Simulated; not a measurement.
## Ti2O: a changed input and its effect

System: Ti2O (3 atoms in the cell).
Method of run 1: DFT r2SCAN, scalar-relativistic, plane waves, PAW, spin-polarised.

The structure derives from an entry of the Crystallography Open Database. Text and figures count atoms from 1; the logs count them from 0 in places.

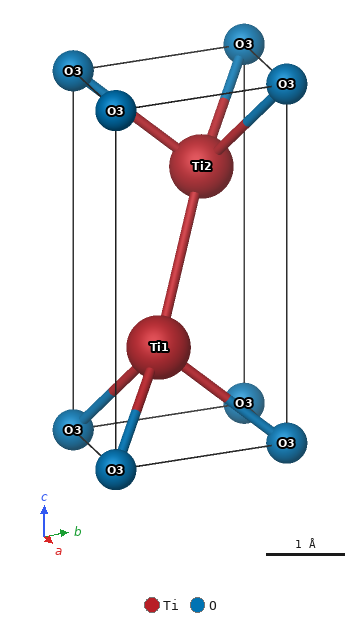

Fig. 1: The structure as given in the input (ball-and-stick view of the cell of the calculation, seen slightly off an axis; atoms are numbered from 1 in the order of the input). An atom can appear more than once, as a periodic image.

Input, run 1:
```yaml
crystal:
  lattice:
    - [2.9193980238, 0.0, 0.0]
    - [-1.4596990119, 2.5282728524, 0.0]
    - [0.0, 0.0, 4.713]
  atoms:
    - { symbol: Ti, position: [0.6666666667, 0.3333333333, 0.27874], spin: 1.0 }
    - { symbol: Ti, position: [0.3333333333, 0.6666666667, 0.72126], spin: -1.0 }
    - { symbol: O, position: [0.0, 0.0, 0.0] }
basis:
  ecutwfc: 500
kpoints:
  mp_grid: { grid: [18, 18, 10] }
hamiltonian:
  xc: r2scan
scf:
  occupations: { method: gaussian, width: 0.1 }
  lower_state_search: "off"
output:
  forces: true
  stress: true
  eigenvalues: true
  populations: true
magnetization:
  spin_polarized: true
```

Command:
```bash
dft run input.yaml --threads 1 --pin off --max-ram 2560MiB --backend cpu --events-out ev --progress --plain --runs-dir out
```

Hardware: 1 thread of Intel Xeon @ 2.50GHz (Skylake/Cascade Lake), 189 GiB of memory available, shared host.

Output, shortened to warnings, some set-up lines, iterations and results (run 1):
```
WARN: the starting moments were not kept: the SCF closed with an absolute magnetisation of 1.2e-5 μB, where they sum to 2 μB in size (2 sites). That is at most 0.1 of that sum. Measured as dr2_m measures the in/out step, that magnetisation stands 3.3e-11 eV from none, at or under the dr2_threshold of 1.0e-7 eV: it is no larger than a step whose dr2_m would equal this threshold. The system may …
Basis set: ecut = 500 eV, 881 PW (Γ), exchange–correlation on 96×96×144 points (64 copies of the dense FFT grid, shifted against one another)
Symmetry: 6 space group operations
k-points: 330 of 3240 (time reversal used)
Initial density: superposition of atomic densities (chi_scale 0.1, normalization cell, long waves kept (reshape's long-wave potential 0.13 eV rms))
[...]
SCF iter   1: F=-5565.820738 eV  HF=-5584.053587 eV  |F-HF|=1.82e1  |Δ(HF+E_count)|=         —  Δρ=9.43e-2 (↑9.43e-2 ↓9.43e-2)  dr2=2.07e1  dr2_τ=1.00e-1  dr2_m=5.34e-1  …
SCF iter   2: F=-5576.719391 eV  HF=-5581.713434 eV  |F-HF|=4.99e0  |Δ(HF+E_count)|=    2.34e0  Δρ=4.86e-2 (↑4.86e-2 ↓4.86e-2)  dr2=6.70e0  dr2_τ=4.47e-2  dr2_m=3.51e-1  …
SCF iter   3: F=-5580.319479 eV  HF=-5580.503189 eV  |F-HF|=1.84e-1  |Δ(HF+E_count)|=    1.21e0  Δρ=2.92e-2 (↑2.92e-2 ↓2.92e-2)  dr2=6.57e-1  dr2_τ=2.01e-2  dr2_m=1.92e-1  …
SCF iter   4: F=-5580.555452 eV  HF=-5580.505493 eV  |F-HF|=5.00e-2  |Δ(HF+E_count)|=   2.30e-3  Δρ=2.12e-2 (↑2.12e-2 ↓2.12e-2)  dr2=6.48e-2  dr2_τ=4.82e-3  dr2_m=1.16e-1  …
SCF iter   5: F=-5580.578437 eV  HF=-5580.544698 eV  |F-HF|=3.37e-2  |Δ(HF+E_count)|=   3.92e-2  Δρ=1.58e-2 (↑1.58e-2 ↓1.58e-2)  dr2=4.23e-3  dr2_τ=1.84e-3  dr2_m=7.76e-2  …
[... 15 lines ...]
SCF iter  21: F=-5580.606483 eV  HF=-5580.606483 eV  |F-HF|=1.20e-8  |Δ(HF+E_count)|=   1.04e-8  Δρ=3.54e-6 (↑3.54e-6 ↓3.21e-6)  dr2=6.39e-10  dr2_τ=7.00e-11  dr2_m=3.50e-9  …
SCF iter  22: F=-5580.606483 eV  HF=-5580.606483 eV  |F-HF|=2.86e-10  |Δ(HF+E_count)|=   2.15e-8  Δρ=5.76e-7 (↑5.62e-7 ↓5.76e-7)  dr2=2.61e-11  dr2_τ=1.89e-12  dr2_m=8.74e-11 …
SCF iter  23: F=-5580.606483 eV  HF=-5580.606483 eV  |F-HF|=1.36e-10  |Δ(HF+E_count)|=  2.57e-10  Δρ=4.11e-7 (↑4.04e-7 ↓4.11e-7)  dr2=8.88e-12  dr2_τ=1.08e-12  dr2_m=4.69e-11 …
SCF iter  24: F=-5580.606483 eV  HF=-5580.606483 eV  |F-HF|=2.73e-11  |Δ(HF+E_count)|=  1.67e-10  Δρ=1.64e-7 (↑1.64e-7 ↓1.61e-7)  dr2=1.04e-12  dr2_τ=1.77e-13  dr2_m=7.96e-12 …
SCF 1 converged in 24 iterations: F = -5580.606483 eV  dr2 = 1.04e-12
this state was not tested for a lower state beside it, because the mixer in use, unlike msr1, does not test its closes by its own steps (another_mixer; see scf.mixing.algorithm and scf.lower_state_search)
SCF converged after 24 iterations
Magnetization: 0.0000 μB (15.0000 up, 15.0000 down)
Absolute magnetization: 0.0000 μB (∫|ρ↑−ρ↓|, with the PAW one-centre terms)
Spin contamination: 0.0000 ħ² per cell (⟨S²⟩ above its minimum at these occupations)
Per-site moments (μB) at R_I (Å): [(3.819353209774924e-6, 0.8815129394801346), (-3.7945427279620854e-6, 0.8815129394801346), (-2.7014131561518397e-9, 0.8815129394801346)]
Free energy (F): -5580.606483 eV
Harris-Foulkes:  -5580.606483 eV  (|F-HF|=2.73e-11)
Internal energy: -5580.602558 eV  (E = F + TS)
E sigma→0 (E₀):  -5580.604520 eV
Entropy (-TS):   -0.003925 eV (-1.308 meV/atom)
Fermi energy:    16.282137 eV
--- Per-component energies (eV) ---
  E_band       = -266.085202
  E_kinetic    = 728.537340
  E_local      = -1662.686068  (includes V_loc(G=0)·N_el)
  E_nonlocal   = 61.306168
  E_hartree    = 677.437046
  E_xc         = -262.485966
  E_vxc        = -375.484844  (∫ρ·V_xc dr)
  E_paw        = -2273.816877  (= ΣΔE_a)
  E_vpaw       = -397.520687  (= ΣTr[D̂ρ^β])
  E_aug_tail   = 0.001199  (compensation charges beyond the density's cutoff)
  E_vtau       = 24.887591  (kinetic-family band-sum trace: ∫τ·v_τ [+ j·A + Jᵃ·Aᵃ] dr)
  E_ewald      = -2848.356544
  E_core_change = -0.538855  (= ΣΔE_core)
  E_smearing   = -0.003925  (= −TS)
  E_closure    = -0.000000  (closes the sum)
  Σ components = -5580.606483   (vs F -5580.606483, Δ=0.00e0)
--- Forces (eV/Å), atoms counted from 1 ---
  atom   1  Ti    -0.00000000     0.00000000    -1.04895167
  atom   2  Ti     0.00000000    -0.00000000     1.04895142
  atom   3  O     -0.00000000    -0.00000000    -0.00000028
  max |Σ_I F_I| component: 5.41e-7 eV/Å
--- Stress (GPa, compression-positive) ---
        6.417732       0.000000      -0.000000
        0.000000       6.417732      -0.000000
       -0.000000       0.000000      14.220066
  P = ⅓ Tr σ = 9.0185 GPa (90.185 kbar)
--- Löwdin populations: 3 sites ---
  site symbol       q [e]    m [muB]
     0     Ti     11.4869     0.0000
     1     Ti     11.4869    -0.0000
     2      O      6.7701    -0.0000
  spilling = 0.008537 (of n_electrons = 30.000000)
```

For run 2 the input was changed thus:
```diff
-    - { symbol: Ti, position: [0.6666666667, 0.3333333333, 0.27874], spin: 1.0 }
-    - { symbol: Ti, position: [0.3333333333, 0.6666666667, 0.72126], spin: -1.0 }
+    - { symbol: Ti, position: [0.6666666667, 0.3333333333, 0.27874], spin: 2.5 }
+    - { symbol: Ti, position: [0.3333333333, 0.6666666667, 0.72126], spin: 2.5 }
```

Predict how the results change.

The energy is the same within 0.01 meV per atom. The SCF takes 18 iterations against 24. On the same kind of shared host run 2 took about 0.47 times as long.

Output, shortened to warnings, some set-up lines, iterations and results (run 2):
```
WARN: the starting moments were not kept: the SCF closed with an absolute magnetisation of 9.1e-6 μB, where they sum to 5 μB in size (2 sites). That is at most 0.1 of that sum. Measured as dr2_m measures the in/out step, that magnetisation stands 2.7e-11 eV from none, at or under the dr2_threshold of 1.0e-7 eV: it is no larger than a step whose dr2_m would equal this threshold. The system may …
Basis set: ecut = 500 eV, 881 PW (Γ), exchange–correlation on 96×96×144 points (64 copies of the dense FFT grid, shifted against one another)
Symmetry: 12 space group operations
k-points: 330 of 3240
Initial density: superposition of atomic densities (chi_scale 0.1, normalization cell, long waves kept (reshape's long-wave potential 0.13 eV rms))
[...]
SCF iter   1: F=-5564.636549 eV  HF=-5581.471250 eV  |F-HF|=1.68e1  |Δ(HF+E_count)|=         —  Δρ=1.58e-1 (↑1.50e-1 ↓1.58e-1)  dr2=2.13e1  dr2_τ=2.79e-1  dr2_m=5.14e0  …
SCF iter   2: F=-5576.461272 eV  HF=-5580.084667 eV  |F-HF|=3.62e0  |Δ(HF+E_count)|=    1.39e0  Δρ=1.13e-1 (↑1.13e-1 ↓1.05e-1)  dr2=6.63e0  dr2_τ=1.02e-1  dr2_m=3.38e0  …
SCF iter   3: F=-5580.160376 eV  HF=-5579.551252 eV  |F-HF|=6.09e-1  |Δ(HF+E_count)|=   5.33e-1  Δρ=8.04e-2 (↑7.94e-2 ↓8.04e-2)  dr2=6.28e-1  dr2_τ=4.92e-2  dr2_m=1.95e0  …
SCF iter   4: F=-5580.457130 eV  HF=-5579.964606 eV  |F-HF|=4.93e-1  |Δ(HF+E_count)|=   4.13e-1  Δρ=6.15e-2 (↑5.96e-2 ↓6.15e-2)  dr2=6.71e-2  dr2_τ=2.08e-2  dr2_m=1.14e0  …
SCF iter   5: F=-5580.526196 eV  HF=-5580.237402 eV  |F-HF|=2.89e-1  |Δ(HF+E_count)|=   2.73e-1  Δρ=4.66e-2 (↑4.66e-2 ↓4.54e-2)  dr2=4.85e-3  dr2_τ=1.09e-2  dr2_m=6.73e-1  …
[... 9 lines ...]
SCF iter  15: F=-5580.606483 eV  HF=-5580.606481 eV  |F-HF|=1.88e-6  |Δ(HF+E_count)|=   2.49e-5  Δρ=5.56e-6 (↑4.86e-6 ↓5.56e-6)  dr2=6.87e-10  dr2_τ=4.21e-10  dr2_m=8.35e-9  …
SCF iter  16: F=-5580.606483 eV  HF=-5580.606483 eV  |F-HF|=2.79e-7  |Δ(HF+E_count)|=   1.71e-6  Δρ=1.87e-6 (↑1.63e-6 ↓1.87e-6)  dr2=1.91e-10  dr2_τ=4.47e-11  dr2_m=9.06e-10  …
SCF iter  17: F=-5580.606483 eV  HF=-5580.606483 eV  |F-HF|=2.52e-8  |Δ(HF+E_count)|=   2.69e-7  Δρ=5.19e-7 (↑5.19e-7 ↓4.43e-7)  dr2=1.96e-11  dr2_τ=3.79e-12  dr2_m=6.29e-11  …
SCF iter  18: F=-5580.606483 eV  HF=-5580.606483 eV  |F-HF|=5.95e-10  |Δ(HF+E_count)|=   2.58e-8  Δρ=1.93e-7 (↑1.56e-7 ↓1.93e-7)  dr2=7.12e-12  dr2_τ=5.17e-13  dr2_m=5.38e-12 …
SCF 1 converged in 18 iterations: F = -5580.606483 eV  dr2 = 7.12e-12
this state was not tested for a lower state beside it, because the mixer in use, unlike msr1, does not test its closes by its own steps (another_mixer; see scf.mixing.algorithm and scf.lower_state_search)
SCF converged after 18 iterations
Magnetization: -0.0000 μB (15.0000 up, 15.0000 down)
Absolute magnetization: 0.0000 μB (∫|ρ↑−ρ↓|, with the PAW one-centre terms)
Spin contamination: 0.0000 ħ² per cell (⟨S²⟩ above its minimum at these occupations)
Per-site moments (μB) at R_I (Å): [(1.1189171216820497e-6, 0.8815129394801346), (1.1189171215635405e-6, 0.8815129394801346), (-2.465744093412134e-6, 0.8815129394801346)]
Free energy (F): -5580.606483 eV
Harris-Foulkes:  -5580.606483 eV  (|F-HF|=5.95e-10)
Internal energy: -5580.602558 eV  (E = F + TS)
E sigma→0 (E₀):  -5580.604520 eV
Entropy (-TS):   -0.003925 eV (-1.308 meV/atom)
Fermi energy:    16.282136 eV
--- Per-component energies (eV) ---
  E_band       = -266.085230
  E_kinetic    = 728.537346
  E_local      = -1662.686099  (includes V_loc(G=0)·N_el)
  E_nonlocal   = 61.306176
  E_hartree    = 677.437068
  E_xc         = -262.485966
  E_vxc        = -375.484844  (∫ρ·V_xc dr)
  E_paw        = -2273.816882  (= ΣΔE_a)
  E_vpaw       = -397.520702  (= ΣTr[D̂ρ^β])
  E_aug_tail   = 0.001199  (compensation charges beyond the density's cutoff)
  E_vtau       = 24.887592  (kinetic-family band-sum trace: ∫τ·v_τ [+ j·A + Jᵃ·Aᵃ] dr)
  E_ewald      = -2848.356544
  E_core_change = -0.538855  (= ΣΔE_core)
  E_smearing   = -0.003925  (= −TS)
  E_closure    = -0.000000  (closes the sum)
  Σ components = -5580.606483   (vs F -5580.606483, Δ=0.00e0)
--- Forces (eV/Å), atoms counted from 1 ---
  atom   1  Ti    -0.00000000     0.00000000    -1.04894883
  atom   2  Ti     0.00000000    -0.00000000     1.04894883
  atom   3  O      0.00000000     0.00000000     0.00000000
  max |Σ_I F_I| component: 6.16e-32 eV/Å
--- Stress (GPa, compression-positive) ---
        6.417736       0.000000      -0.000000
        0.000000       6.417736       0.000000
       -0.000000       0.000000      14.220068
  P = ⅓ Tr σ = 9.0185 GPa (90.185 kbar)
--- Löwdin populations: 3 sites ---
  site symbol       q [e]    m [muB]
     0     Ti     11.4869     0.0000
     1     Ti     11.4869     0.0000
     2      O      6.7701    -0.0000
  spilling = 0.008537 (of n_electrons = 30.000000)
```

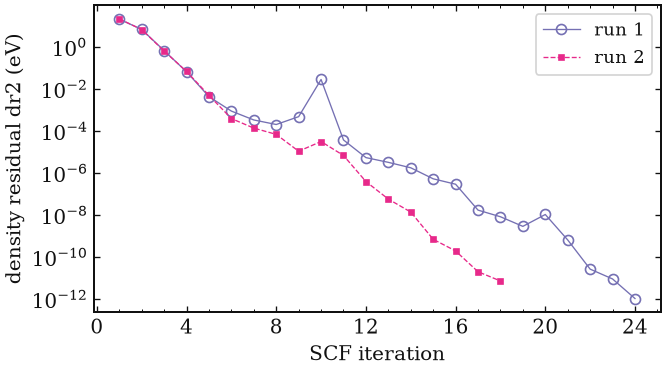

Fig. 2: Convergence of the two runs: density residual dr2 against the SCF iteration. Run 1 takes 24 iterations in all, and run 2 takes 18.

The two runs side by side:

```tsv
quantity	run 1	run 2
outcome	converged	converged
free energy per atom (eV)	−1860.2022	−1860.2022
energy per atom, smearing taken to zero (eV)	−1860.2015	−1860.2015
gap on the mesh (eV)	0.00	0.00
net moment of the cell (μB)	0.00	0.00
absolute moment of the cell (μB)	0.00	0.00
pressure (GPa)	9.02	9.02
largest force (eV/Å)	1.049	1.049
SCF iterations	24	18
irreducible k-points	330	330
plane waves at Γ	881	881
wall time (shared host)	9.6 min	4.5 min
```

For both runs: The electronic state found may not be the lowest one. Warnings: starting moments were lost or changed; no lower state was ruled out.
